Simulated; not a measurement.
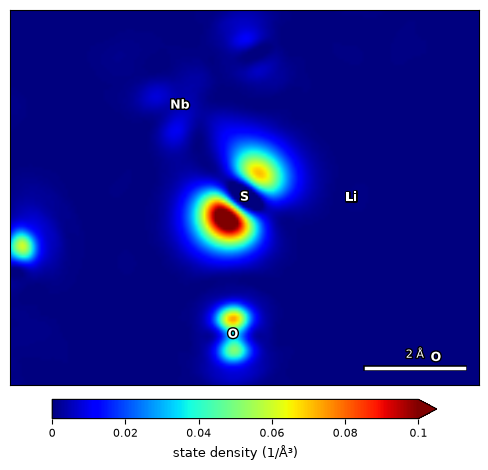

Figure 1: S on an oxygen site in LiNbO3 (40-site supercell, relaxed). Density of the Kohn–Sham states between −1.37 and −1.07 eV from the Fermi level (set midway between the highest filled and lowest empty level), scaled to one electron: a map on a plane through the defect site (centre) and two of its neighbours; periodic copies of the defect may show near the edges.

Host space group R-3c; k mesh 3×3×3, Gaussian smearing of 0.05 eV; spin-polarised. The whole host distorts in the relaxation (its database cell isn't a minimum at this level), so more than the defect changes. The S atom has relaxed 0.5 Å away from where it was put; distances are from its end position. Periodic copies of the defect are only 7.4 Å apart, so its states may overlap. The defect started at one place with small seeded moments; other sites and spin states weren't tried.

All numbers below come from DFT PBE, scalar-relativistic, plane waves, PAW.

In a PAW calculation such maps are meaningful between the atoms, not at the nuclei.

Question: Describe this state.

Answer: The summed density of these states is localised: about 90 % of it stands above the even share that like atoms far from the site hold, and about 60 % lies on the five atoms within 2.4 Å of the site, out of 40. The largest shares are on the S atom at the site (55 %) and one O atom 2.8 Å from the site (10 %). Shares are sums over atomic cells sized by the Bader volumes. Projected on a minimal set of atomic orbitals, a measure other than the cells, its character is S 3p (55 %) and O 2p (35 %). The window holds 2 spin-orbitals, filled. The perfect supercell's gap on this k mesh is 2.7 eV (semilocal functionals narrow gaps, and a coarse mesh can miss the band edges).

Run times: 4 timed runs behind this (inputs of 40 atoms) took 7.2 s to 21 min of wall time each, on 4 threads of Intel Xeon Platinum 8259CL (Skylake/Cascade Lake). Launch command: `dft run input.yaml --threads 4 --pin off --max-ram 10240MiB --backend cpu --events-out ev --progress --plain --runs-dir out`. The machines were shared, and the program was a development build.
